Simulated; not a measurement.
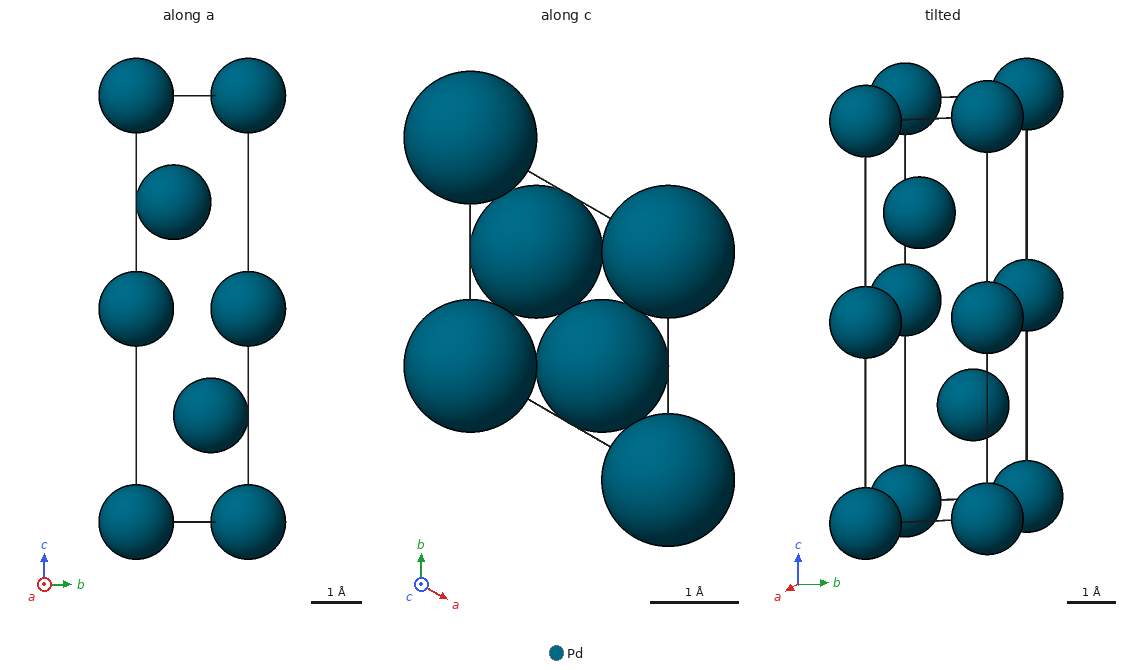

An orthographic spheres-only view of the structure, along the a axis, along the c axis and slightly off an axis. The frame is the conventional unit cell; atoms at its boundary are shown with their periodic copies. Cell: a = 2.612 Å, b = 2.612 Å, c = 8.611 Å, α = 90.00°, β = 90.00°, γ = 120.00°.

- The element is palladium.
- The structure has P6_3/mmc (No. 194) symmetry and a primitive hexagonal lattice.
- It adopts the structure known as double hexagonal close-packed (α-La type).
- The cell holds four atoms.
- About every Pd there are twelve Pd at about 2.6 Å.

The structure comes from a structure listed in the Materials Project. It was relaxed with DFT PBEsol, scalar-relativistic, plane waves, PAW under a constraint or pressure on the cell, so some stress remains.

At this level of theory the cell isn't at rest (compressed, at 40 GPa), so its distances can differ from those at equilibrium, the more so the softer the solid.

The run behind this (4 atoms in its input) took 34 s (wall time) on one thread of Intel Xeon 6975P-C (Granite Rapids), with a peak memory of 0.59 GiB. The host was shared, and the program was a development build.
